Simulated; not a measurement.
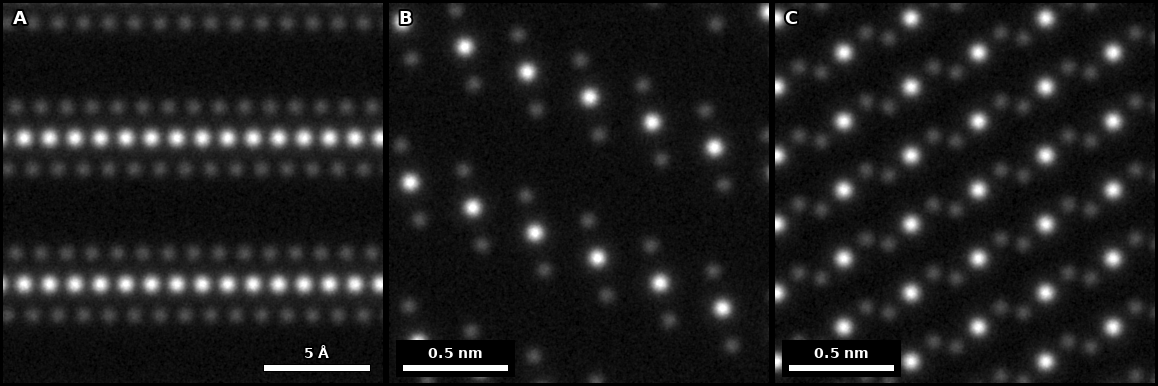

Three views of SnS2 (P-3m1, No. 164) along different zone axes. Simulation: incoherent imaging, intensity Z^1.7 per atom, probe width 0.54 Å, thin sample. The probe carries 25 % of its weight in a tail 2.5 times as wide. The display is stretched by a gamma of 0.65; percentages refer to the linear signal. Shot noise was added. Structure: the end point of a relaxation with DFT, PAW plane waves, pbe, spin-orbit.

```yaml
crystal:
  lattice:
    - [3.70329, 0.00000, 0.00000]
    - [-1.85165, 3.20715, 0.00000]
    - [0.00000, 0.00000, 6.96226]
  atoms:
    - { symbol: Sn, position: [0.00000, 0.00000, 0.00000] }
    - { symbol: S, position: [0.33333, 0.66667, 0.21218] }
    - { symbol: S, position: [0.66667, 0.33333, 0.78782] }
```

Match the panels to the zone axes [100], [101] and [310].

Answer. A is [310]: projected cell 1.21 × 6.96 Å, 90°, plane group p2. B is [100]: projected cell 3.21 × 6.96 Å, 90°, plane group p2. C is [101]: projected cell 3.27 × 3.60 Å, 117°, plane group p2.

Run time: the run behind this (3 atoms in its input) took 27 s on 2 threads of AMD EPYC 9R45 (Zen 5). Command: `dft run input.yaml --threads 2 --pin off --max-ram 3584MiB --backend cpu --events-out ev --progress --plain --runs-dir out`. The host was shared, and the program was a development build.
